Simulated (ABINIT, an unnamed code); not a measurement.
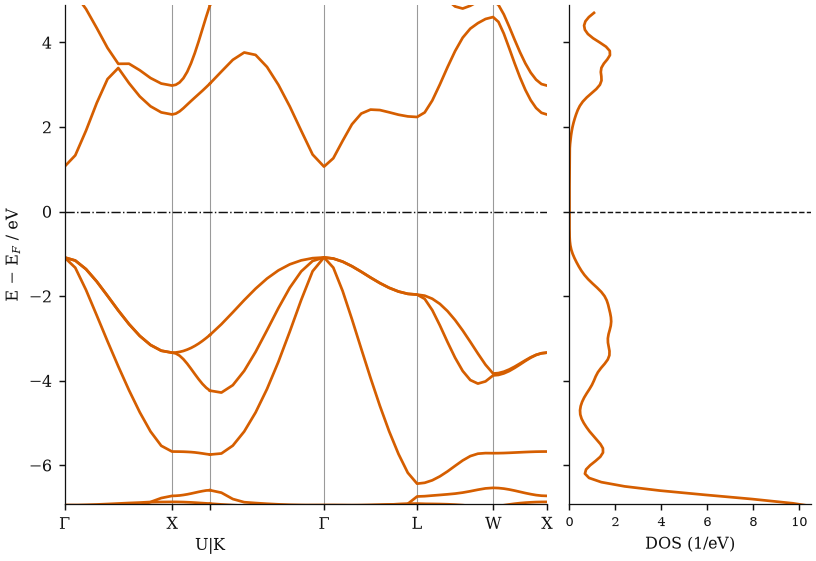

Band structure and density of states. Energies are counted from the Fermi level. The DOS curve is built from the levels of the k mesh with Gaussians 0.55 eV wide, which also blur the band edges; ripples of that width can come from the mesh.

Q: Which of these calculations gave it?
A. SnS2, space group P6_3mc, 6 atoms in the cell (a = 3.676 Å, c = 12.339 Å (hexagonal axes)); TB-mBJ
B. fluorite-type AuIn2, space group Fm-3m (No. 225), 3 atoms in the primitive cell (cubic a = 6.502 Å); HSE03
C. zincblende ZnS, space group F-43m (No. 216), 2 atoms in the primitive cell, relaxed with r2SCAN (cubic a = 5.388 Å); PBE

A: C. The bands leave a gap. The gap along this path is 2.15 eV and direct: both edges lie at Γ. Three bands meet at the valence-band top at Γ: it is triply degenerate (spin aside). The top valence band spans 2.7 eV and the lowest conduction band 3.5 eV. A face-centred cubic lattice: the path Γ–X–U|K–Γ–L–W–X runs through the special points of its Brillouin zone.

Level of theory: PBE, unnamed-code PAW set, no spin polarisation, no spin-orbit coupling, 8×8×8 k mesh, 420 eV cutoff; code unnamed.

LDA, GGA and most meta-GGA functionals understate gaps.

Wall-clock times: PBE band structure in the unnamed code (2 atoms), 1.1 s on 4 threads of Arm Neoverse V1; HSE03 band structure in the unnamed code (3 atoms), 92 s on 2 threads of Intel Xeon 6975P-C (Granite Rapids). The times give a sense of scale, and aren't a controlled comparison. The hosts were shared, and the unnamed code was a development build.
